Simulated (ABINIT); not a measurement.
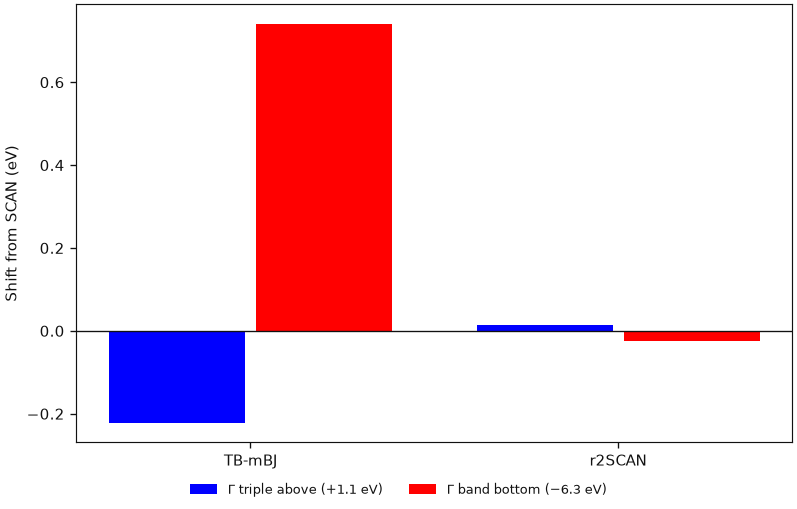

Levels near the Fermi level of bcc Ti, space group Im-3m, 1 atom in the primitive cell (cubic a = 3.282 Å), a metal, by three methods on one cell, as shifts from SCAN. Each level is counted from the Fermi level of its run and named by k point, degeneracy (spin aside) and side; the legend gives its SCAN energy; the band bottom is the lowest valence level above the core-like shells.

Question: Which method departs most from SCAN, and how?

Answer: TB-mBJ: it moves Γ triple above by −0.22 eV and Γ band bottom by +0.74 eV. At these levels the other method stays within 0.03 eV of SCAN.

Question: How does the occupied bandwidth compare?

Answer: The Fermi level lies 6.29 eV (SCAN), 5.55 eV (TB-mBJ) and 6.32 eV (r2SCAN) above the band bottom.

| method | Γ triple above (eV) | Γ band bottom (eV) |
| --- | --- | --- |
| SCAN | 1.10 | −6.29 |
| TB-mBJ | 0.88 | −5.55 |
| r2SCAN | 1.11 | −6.32 |

Settings. SCAN: JTH PAW PBE v2.0, 11×11×11 k mesh, 490 eV cutoff, Fermi-Dirac smearing of 0.05 eV (ABINIT). TB-mBJ: JTH PAW LDA v2.0, 11×11×11 k mesh, 490 eV cutoff, Fermi-Dirac smearing of 0.05 eV (ABINIT). r2SCAN: JTH PAW PBE v2.0, 11×11×11 k mesh, 490 eV cutoff, Fermi-Dirac smearing of 0.05 eV (ABINIT 10.8.3 (patched build)). No run carries moments or holds spin-orbit coupling.

The PAW data sets were made with another functional. With so many states at the Fermi level a magnetic or distorted state may lie lower. This isn't the form of Ti at room conditions, which is hcp. TB-mBJ: the constant c of TB-mBJ comes from the pseudo density here, which moves gaps by up to 0.3 eV between sets of potentials. The Fermi levels are those of this mesh and smearing.

Wall time of the runs: SCAN band structure, 55 s on one thread of Intel Xeon at 2.7 GHz; r2SCAN band structure, 68 s on one thread of Arm Neoverse N1; TB-mBJ band structure, 4.1 min on one thread of Arm Neoverse N1. Launch command: `abinit run.abi > log 2>&1`. The times give a sense of scale, and aren't a controlled comparison. The hosts were shared with other jobs, which can slow a run.
